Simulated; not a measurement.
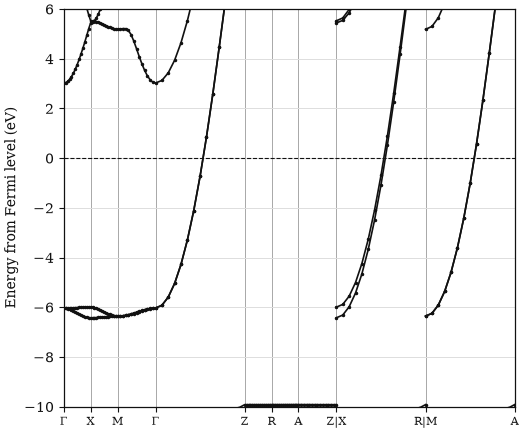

Band structure. Energies are counted from the Fermi level.

**Which of these calculations gave it?**
A. TaS2, space group P6_3/mmc (No. 194), 6 atoms in the cell (a = 3.339 Å, c = 12.551 Å (hexagonal axes)); LDA+SOC
B. Hg, space group I4/mmm, 1 atom in the primitive cell (a = 3.753 Å, c = 3.834 Å (tetragonal axes)); LDA
C. C, space group P4/mmm, 1 atom in the cell (a = 4.255 Å, c = 1.282 Å (tetragonal axes)); PBEsol

C. A metal: 2 bands cross the Fermi level along this path. Bands cross the Fermi level on Γ–Z, X–R and M–A, and not on Γ–X, X–M, M–Γ, Z–R, R–A and A–Z. A primitive tetragonal lattice: the path Γ–X–M–Γ–Z–R–A–Z|X–R|M–A runs through the special points of its Brillouin zone.

PBEsol, built-in PAW, no spin polarisation, no spin-orbit coupling, 4×4×11 k mesh, 420 eV cutoff, Fermi-Dirac smearing of 0.05 eV.

The k mesh is coarse (spacing up to 0.45 Å⁻¹), so the values aren't converged. The PAW data sets were made with another functional. The cell was built by a generator and needn't be a form met in nature.

Time and hardware: 3 timed runs behind this took 0.78 s to 3.2 min of wall time each, on 1 to 2 threads of various Arm Neoverse and Intel Xeon processors. The hosts were shared with other jobs. The program was a development build.
